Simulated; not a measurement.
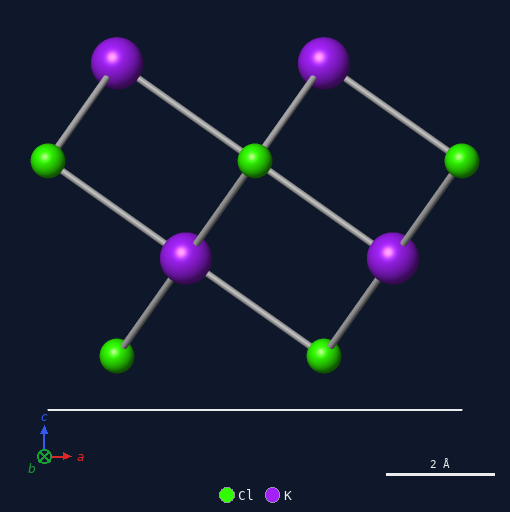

This is the input geometry for a constrained relaxation of a slab of composition KCl (cut from the Fm-3m phase). The picture is a ball-and-stick view of the cell of the calculation, outlined in the plane, without the vacuum (origin shifted), seen along the b axis.

Case: clean slab, lower planes held. The slab is the (1 1 1) face of KCl. 8 atoms are held fixed.

Computed with an electronic-structure code, DFT PBE+D3(BJ), scalar-relativistic, plane waves, PAW.

Input file:
```yaml
crystal:
  lattice:
    - [8.8578477482, 0.0, 0.0]
    - [-4.4289238741, 7.6711211728, 0.0]
    - [0.0, 0.0, 21.4243018006]
  atoms:
    - { symbol: Cl, position: [0.1666666667, 0.3333333333, 0.3734077346] }
    - { symbol: Cl, position: [0.1666666667, 0.8333333333, 0.3734077346] }
    - { symbol: Cl, position: [0.6666666667, 0.3333333333, 0.3734077346] }
    - { symbol: Cl, position: [0.6666666667, 0.8333333333, 0.3734077346] }
    - { symbol: K, position: [0.3333333333, 0.1666666667, 0.4578025782] }
    - { symbol: K, position: [0.3333333333, 0.6666666667, 0.4578025782] }
    - { symbol: K, position: [0.8333333333, 0.1666666667, 0.4578025782] }
    - { symbol: K, position: [0.8333333333, 0.6666666667, 0.4578025782] }
    - { symbol: Cl, position: [0.5, 0.5, 0.5421974218] }
    - { symbol: Cl, position: [0.5, 0.0, 0.5421974218] }
    - { symbol: Cl, position: [0.0, 0.5, 0.5421974218] }
    - { symbol: Cl, position: [0.0, 0.0, 0.5421974218] }
    - { symbol: K, position: [0.6666666667, 0.3333333333, 0.6265922654] }
    - { symbol: K, position: [0.6666666667, 0.8333333333, 0.6265922654] }
    - { symbol: K, position: [0.1666666667, 0.3333333333, 0.6265922654] }
    - { symbol: K, position: [0.1666666667, 0.8333333333, 0.6265922654] }
basis:
  ecutwfc: 420
kpoints:
  mp_grid: { grid: [2, 2, 1] }
hamiltonian:
  xc: pbe
  dispersion: d3bj
scf:
  occupations: { method: gaussian, width: 0.05 }
output:
  forces: true
  eigenvalues: true
relax:
  adjacent_minimum: "off"
  f_tol: 0.03
  max_steps: 70
  constraints: [{ sites: [0, 1, 2, 3, 4, 5, 6, 7] }]
efield:
  axis: 3
  dipole_correction: true
  ramp_width: 0.04
```

Run as
```bash
dft run input.yaml --threads 4 --pin off --max-ram 12288MiB --backend cpu --events-out ev --progress --plain --runs-dir out
```

> What does the optimiser find from here?

The energy falls by 1.024 eV per cell of the calculation in 4 geometry steps. The largest force component left free by the constraints goes from 0.99 to 0.0058 eV/Å. The largest moves, 0.65 Å, are those of Cl9, Cl10, Cl11 and Cl12. Cl9 goes along the normal (+c). Largest moves by element: Cl 0.65 Å, K 0.19 Å. The cell stays as it was. Among the contacts that change: K5–Cl10 3.132 → 3.545 Å, Cl10–K13 3.132 → 2.890 Å. Bond angles that change, for instance: K6–Cl11–K13 180.0° → 163.9°, Cl9–K6–Cl10 90.0° → 77.3°, K6–Cl11–K7 90.0° → 77.3°.

After the run, drawn alike:

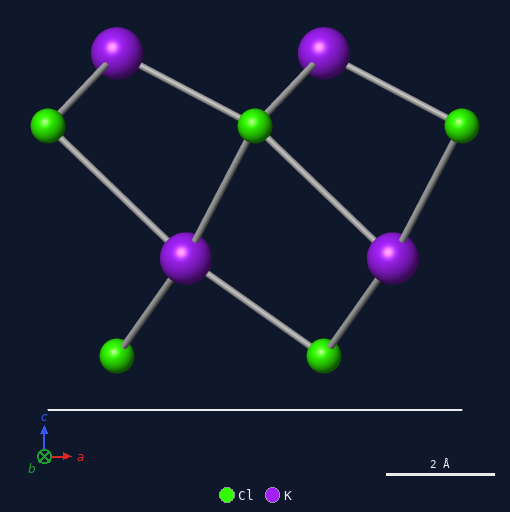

Run time: a run of the PBE+D3(BJ) relaxation behind this (16 atoms in its input) took 18 s of wall time on 4 threads of Intel Xeon Platinum 8488C (Sapphire Rapids), with a peak memory of 1.7 GiB. The host was shared, and the program was a development build.
